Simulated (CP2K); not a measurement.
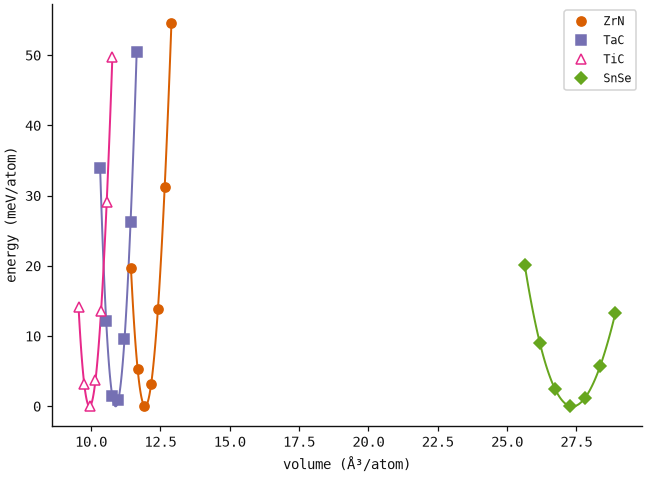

Figure. Energy against volume, with one curve for each compound, for SnSe, TaC, TiC and ZrN (all in space group Fm-3m (No. 225)).

Settings that differ: ZrN: k mesh 10×10×10, smearing width 0.0259 eV; TaC: k mesh 10×10×10, smearing width 0.0259 eV; TiC: k mesh 11×11×11, smearing width 0.1 eV; SnSe: k mesh 8×8×8, smearing width 0.05 eV.

The fitted equilibrium volumes, smallest first, are TiC 9.945, TaC 10.887, ZrN 11.950, SnSe 27.355 Å³/atom. The fitted bulk moduli, smallest first, are SnSe 53.4, ZrN 266.4, TiC 267.6, TaC 344.6 GPa.

Calculation (CP2K 2026.2): DFT in Gaussian orbitals with a plane-wave density, no spin polarisation; energies at scaled volumes of the given cell, shape and fractions fixed, counted from the fit's minimum, third-order Birch-Murnaghan fit. Level: PBEsol.

occupations Fermi–Dirac; potentials GTH PBE with UZH TZVP basis; density cutoff 6123 eV.

Cost: 4 timed runs behind this (PBEsol equation of state; inputs of 2 atoms) took 75 s to 18 min of wall time each, on 2 threads of Arm Neoverse V1 or Arm Neoverse V2. The hosts were shared with other jobs.
